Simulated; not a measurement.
System: YbP, space group Fm-3m (No. 225).

Starting cell:
```xyz
2
Lattice="0.0000 2.7757 2.7757 2.7757 0.0000 2.7757 2.7757 2.7757 0.0000" Properties=species:S:1:pos:R:3 pbc="T T T"
Yb    2.7757    2.7757    2.7757
P     0.0000    0.0000    0.0000
```

Computed with an electronic-structure code: plane-wave DFT, collinear spins; energies at scaled volumes of the given cell, shape and fractions fixed, counted from the fit's minimum, third-order Birch-Murnaghan fit. Level: PBE, collinear spin.

```json
{"setting": "k mesh", "value": "8×8×8"}
{"setting": "occupations", "value": "Fermi–Dirac"}
{"setting": "smearing width", "value": "0.05 eV"}
{"setting": "potentials", "value": "JTH PAW"}
{"setting": "wave cutoff", "value": "840 eV"}
{"setting": "density cutoff", "value": "3360 eV"}
```

Describe the result: the energy and pressure against volume. The volume takes the values 20.10, 20.53, 20.96, 21.39, 21.81, 22.24, 22.67 Å³/atom.

A third-order Birch–Murnaghan fit gives V0 = 22.45 Å³/atom, B0 = 68.4 GPa and B′ = 4.0. The energy is 62.51 meV/atom at volume 20.10 Å³/atom and 0.47 meV/atom at 22.67 Å³/atom; the lowest computed point is at volume 22.24 Å³/atom (0.40 meV/atom), in a single well. The pressure falls from 9.37 GPa at volume 20.10 Å³/atom to −0.67 GPa at 22.67 Å³/atom, and changes sign near 22.45 Å³/atom.

```
volume (Å³/atom)  energy (meV/atom)  pressure (GPa)
           20.10              62.51            9.37
           20.53              40.34            7.27
           20.96              23.51            5.37
           21.39              11.54            3.63
           21.81               3.96            2.06
           22.24               0.40            0.63
           22.67               0.47           -0.67
```

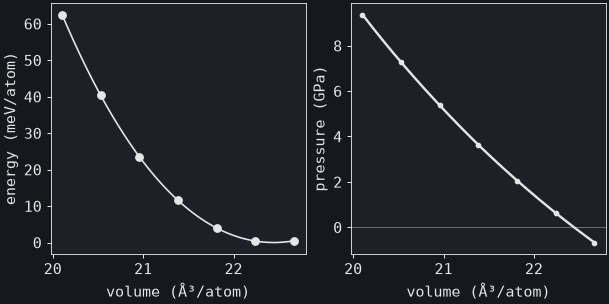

The PBE equation of state behind this (2 atoms in its input) took 2 min on 2 threads of Arm Neoverse N1. The host was shared, and the program was a development build.
